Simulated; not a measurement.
# InSe: a changed input and its effect

System: InSe (8 atoms in the cell).
Method of run 1: DFT PBE+D3(BJ), scalar-relativistic, plane waves, PAW, no spin polarisation.

The structure derives from an entry of the Crystallography Open Database. Text and figures count atoms from 1; the logs count them from 0 in places.

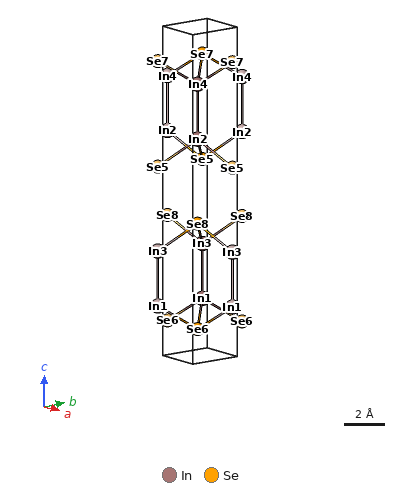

**Figure 1.** The structure (ball-and-stick view of the cell of the calculation, seen slightly off an axis; neighbours outside the cell are drawn fainter; atoms are numbered from 1 in the order of the input).

### The input, run 1
```yaml
crystal:
  lattice:
    - [3.7898651969, 0.0, 0.0]
    - [-1.8949325984, 3.2821195374, 0.0]
    - [0.0, 0.0, 16.7623717135]
  atoms:
    - { symbol: In, position: [0.3333333333, 0.6666666667, 0.1666581949] }
    - { symbol: In, position: [0.6666666667, 0.3333333333, 0.6666581949] }
    - { symbol: In, position: [0.3333333333, 0.6666666667, 0.3333418051] }
    - { symbol: In, position: [0.6666666667, 0.3333333333, 0.8333418051] }
    - { symbol: Se, position: [0.3333333333, 0.6666666667, 0.5898711344] }
    - { symbol: Se, position: [0.6666666667, 0.3333333333, 0.0898711344] }
    - { symbol: Se, position: [0.3333333333, 0.6666666667, 0.9101288656] }
    - { symbol: Se, position: [0.6666666667, 0.3333333333, 0.4101288656] }
basis:
  ecutwfc: 420
kpoints:
  mp_grid: { grid: [12, 12, 2] }
hamiltonian:
  xc: pbe
  dispersion: d3bj
scf:
  occupations: { method: gaussian, width: 0.03 }
output:
  forces: true
  stress: true
  eigenvalues: true
```

Launched with:
```bash
dft run input.yaml --threads 2 --pin off --max-ram 5120MiB --backend cpu --events-out ev --progress --plain --runs-dir out
```

Hardware: 2 threads of AMD EPYC (Zen 3), 192 GiB of memory available, shared host.

### Output, shortened to warnings, some set-up lines, iterations and results (run 1)
```
Basis set: ecut = 420 eV, 4089 PW (Γ), exchange–correlation on 54×54×240 points (8 copies of the dense FFT grid, shifted against one another)
Symmetry: 24 space group operations
k-points: 38 of 288
Initial density: superposition of atomic densities (neutral atoms: chi_scale 0, normalization atom), corrected by the library's trained network
[...]
SCF iter   1: F=—  HF=-44273.380566 eV  |F-HF|=—  |Δ(HF+E_count)|=         —  Δρ=2.02e-3  dr2=3.61e-2  ethr=1.77e-3  ⟨swp⟩=6.2  Hψ=10635  notcnv=0  defer=12
SCF iter   2: F=—  HF=-44273.374116 eV  |F-HF|=—  |Δ(HF+E_count)|=   6.45e-3  Δρ=6.30e-4  dr2=6.77e-4  ethr=3.12e-5  ⟨swp⟩=2.2  Hψ=3409  notcnv=0  defer=277
SCF iter   3: F=—  HF=-44273.374329 eV  |F-HF|=—  |Δ(HF+E_count)|=   2.14e-4  Δρ=3.55e-4  dr2=2.18e-4  ethr=5.83e-7  ⟨swp⟩=2.1  Hψ=2879  notcnv=0  defer=163
SCF iter   4: F=—  HF=-44273.374474 eV  |F-HF|=—  |Δ(HF+E_count)|=   1.45e-4  Δρ=4.94e-5  dr2=6.95e-6  ethr=1.88e-7  ⟨swp⟩=2.0  Hψ=3067  notcnv=0  defer=163
SCF iter   5: F=—  HF=-44273.374503 eV  |F-HF|=—  |Δ(HF+E_count)|=   2.89e-5  Δρ=1.75e-5  dr2=6.42e-7  ethr=5.99e-9  ⟨swp⟩=2.0  Hψ=4587  notcnv=0  defer=163
SCF iter   6: F=—  HF=-44273.374502 eV  |F-HF|=—  |Δ(HF+E_count)|=   2.42e-7  Δρ=7.10e-6  dr2=1.33e-7  ethr=8.62e-11  ⟨swp⟩=9.2  Hψ=11287  notcnv=0
SCF iter   7: F=-44273.374503 eV  HF=-44273.374503 eV  |F-HF|=1.27e-8  |Δ(HF+E_count)|=   1.59e-7  Δρ=1.93e-6  dr2=1.17e-8  ethr=8.62e-11  ⟨swp⟩=4.5  Hψ=9017  notcnv=0
SCF 1 converged in 7 iterations: F = -44273.374503 eV  dr2 = 1.17e-8
SCF converged after 7 iterations
Free energy (F): -44273.374503 eV
Harris-Foulkes:  -44273.374503 eV  (|F-HF|=1.27e-8)
Internal energy: -44273.374503 eV  (E = F + TS)
E sigma→0 (E₀):  -44273.374503 eV
Fermi energy:    9.164200 eV
--- Per-component energies (eV) ---
  E_band       = -1670.060575
  E_kinetic    = 1460.289260
  E_local      = -15189.229349  (includes V_loc(G=0)·N_el)
  E_nonlocal   = -914.650720
  E_hartree    = 7054.065607
  E_xc         = -1284.003203
  E_vxc        = -797.918503  (∫ρ·V_xc dr)
  E_paw        = -24264.768095  (= ΣΔE_a)
  E_vpaw       = -336.683720  (= ΣTr[D̂ρ^β])
  E_aug_tail   = -0.002237  (compensation charges beyond the density's cutoff)
  E_ewald      = -11132.372296
  E_disp       = -2.703470  (pairwise vdW)
  E_smearing   = -0.000000  (= −TS)
  E_closure    = -0.000000  (closes the sum)
  Σ components = -44273.374503   (vs F -44273.374503, Δ=0.00e0)
--- Forces (eV/Å), atoms counted from 1 ---
  atom   1  In     0.00000000    -0.00000000     1.20971613
  atom   2  In     0.00000000     0.00000000     1.20971613
  atom   3  In    -0.00000000    -0.00000000    -1.20971613
  atom   4  In    -0.00000000     0.00000000    -1.20971613
  atom   5  Se    -0.00000000    -0.00000000    -1.11098051
  atom   6  Se    -0.00000000     0.00000000    -1.11098051
  atom   7  Se     0.00000000    -0.00000000     1.11098051
  atom   8  Se     0.00000000     0.00000000     1.11098051
  max |Σ_I F_I| component: 4.44e-16 eV/Å
--- Stress (GPa, compression-positive) ---
       10.237562       0.000000       0.000000
        0.000000      10.237562       0.000000
        0.000000       0.000000       4.659173
  P = ⅓ Tr σ = 8.3781 GPa (83.781 kbar)
```

For run 2 the input was changed thus:
```diff
-  mp_grid: { grid: [12, 12, 2] }
+  mp_grid: { grid: [12, 11, 3] }
+  max_iter: 100
```

How does run 2 compare with run 1?

The free energy of run 2 is 0.06 meV per atom lower, which comes mainly from the change of mesh; a solver setting shouldn't move a converged energy. The number of SCF iterations is the same. The irreducible k-points go from 38 to 134. On the same kind of shared host run 2 took about 2.9 times as long.

### Output, shortened to warnings, some set-up lines, iterations and results (run 2)
```
Warning: crystal.symmetry: narrowed to the stabiliser of the k-point mesh — unitary ops 24 → 4; excluded 20 operations that carry a point of the 12×11×3 mesh (shift [0, 0, 0]) off the mesh (the run samples exactly the mesh kpoints.mp_grid names, as under crystal.symmetry.detect: false, and its converged state has the mesh's symmetry, not the crystal's; ε∞, the Born charges and the force constants …
Basis set: ecut = 420 eV, 4089 PW (Γ), exchange–correlation on 54×54×240 points (8 copies of the dense FFT grid, shifted against one another)
Symmetry: 4 space group operations
k-points: 134 of 396
Initial density: superposition of atomic densities (neutral atoms: chi_scale 0, normalization atom), corrected by the library's trained network
[...]
SCF iter   1: F=—  HF=-44273.381053 eV  |F-HF|=—  |Δ(HF+E_count)|=         —  Δρ=2.02e-3  dr2=3.63e-2  ethr=1.77e-3  ⟨swp⟩=6.1  Hψ=37409  notcnv=0  defer=40
SCF iter   2: F=—  HF=-44273.374603 eV  |F-HF|=—  |Δ(HF+E_count)|=   6.45e-3  Δρ=6.30e-4  dr2=6.76e-4  ethr=3.13e-5  ⟨swp⟩=2.1  Hψ=12154  notcnv=0  defer=973
SCF iter   3: F=—  HF=-44273.374817 eV  |F-HF|=—  |Δ(HF+E_count)|=   2.14e-4  Δρ=3.55e-4  dr2=2.19e-4  ethr=5.83e-7  ⟨swp⟩=2.2  Hψ=10509  notcnv=0  defer=571
SCF iter   4: F=—  HF=-44273.374965 eV  |F-HF|=—  |Δ(HF+E_count)|=   1.48e-4  Δρ=4.94e-5  dr2=6.94e-6  ethr=1.89e-7  ⟨swp⟩=2.0  Hψ=10819  notcnv=0  defer=571
SCF iter   5: F=—  HF=-44273.374987 eV  |F-HF|=—  |Δ(HF+E_count)|=   2.25e-5  Δρ=1.71e-5  dr2=6.12e-7  ethr=5.99e-9  ⟨swp⟩=2.0  Hψ=16179  notcnv=0  defer=571
SCF iter   6: F=—  HF=-44273.374987 eV  |F-HF|=—  |Δ(HF+E_count)|=   1.56e-7  Δρ=6.75e-6  dr2=1.25e-7  ethr=8.62e-11  ⟨swp⟩=8.9  Hψ=39284  notcnv=0
SCF iter   7: F=-44273.374987 eV  HF=-44273.374987 eV  |F-HF|=1.29e-8  |Δ(HF+E_count)|=   1.37e-7  Δρ=1.97e-6  dr2=1.26e-8  ethr=8.62e-11  ⟨swp⟩=4.4  Hψ=33359  notcnv=0
SCF 1 converged in 7 iterations: F = -44273.374987 eV  dr2 = 1.26e-8
SCF converged after 7 iterations
Free energy (F): -44273.374987 eV
Harris-Foulkes:  -44273.374987 eV  (|F-HF|=1.29e-8)
Internal energy: -44273.374987 eV  (E = F + TS)
E sigma→0 (E₀):  -44273.374987 eV
Fermi energy:    9.164131 eV
--- Per-component energies (eV) ---
  E_band       = -1670.065272
  E_kinetic    = 1460.285895
  E_local      = -15189.221646  (includes V_loc(G=0)·N_el)
  E_nonlocal   = -914.651086
  E_hartree    = 7054.058689
  E_xc         = -1284.004595
  E_vxc        = -797.919887  (∫ρ·V_xc dr)
  E_paw        = -24264.764242  (= ΣΔE_a)
  E_vpaw       = -336.677543  (= ΣTr[D̂ρ^β])
  E_aug_tail   = -0.002237  (compensation charges beyond the density's cutoff)
  E_ewald      = -11132.372296
  E_disp       = -2.703470  (pairwise vdW)
  E_smearing   = -0.000000  (= −TS)
  E_closure    = -0.000000  (closes the sum)
  Σ components = -44273.374987   (vs F -44273.374987, Δ=0.00e0)
--- Forces (eV/Å), atoms counted from 1 ---
  atom   1  In    -0.00001138    -0.00000141     1.20899108
  atom   2  In     0.00001138     0.00000141     1.20899108
  atom   3  In    -0.00001138    -0.00000141    -1.20899108
  atom   4  In     0.00001138     0.00000141    -1.20899108
  atom   5  Se    -0.00001417    -0.00000270    -1.11128725
  atom   6  Se     0.00001417     0.00000270    -1.11128725
  atom   7  Se    -0.00001417    -0.00000270     1.11128725
  atom   8  Se     0.00001417     0.00000270     1.11128725
  max |Σ_I F_I| component: 2.22e-16 eV/Å
--- Stress (GPa, compression-positive) ---
       10.238962      -0.000287       0.000000
       -0.000287      10.239179       0.000000
        0.000000       0.000000       4.658112
  P = ⅓ Tr σ = 8.3788 GPa (83.788 kbar)
```

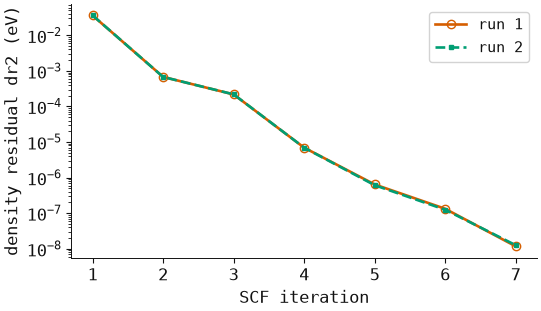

**Figure 2.** Convergence of the two runs: density residual dr2 against the SCF iteration. Run 1 takes 7 iterations in all, and run 2 takes 7.

### The two runs side by side

| quantity | run 1 | run 2 |
| --- | --- | --- |
| outcome | converged | converged |
| free energy per atom (eV) | −5534.1718 | −5534.1719 |
| gap on the mesh (eV) | 1.14 | 1.14 |
| pressure (GPa) | 8.38 | 8.38 |
| largest force (eV/Å) | 1.210 | 1.209 |
| SCF iterations | 7 | 7 |
| irreducible k-points | 38 | 134 |
| plane waves at Γ | 4089 | 4089 |
| wall time (shared host) | 23 s | 67 s |

For run 2: This input holds a deliberate fault: a mesh that breaks the symmetry (`kpoints.mp_grid.grid`). It hardly changed the energy here: the run converged to that of the sound run within 1 meV per atom. Warnings: the k-point mesh lowers the symmetry that the run can use.
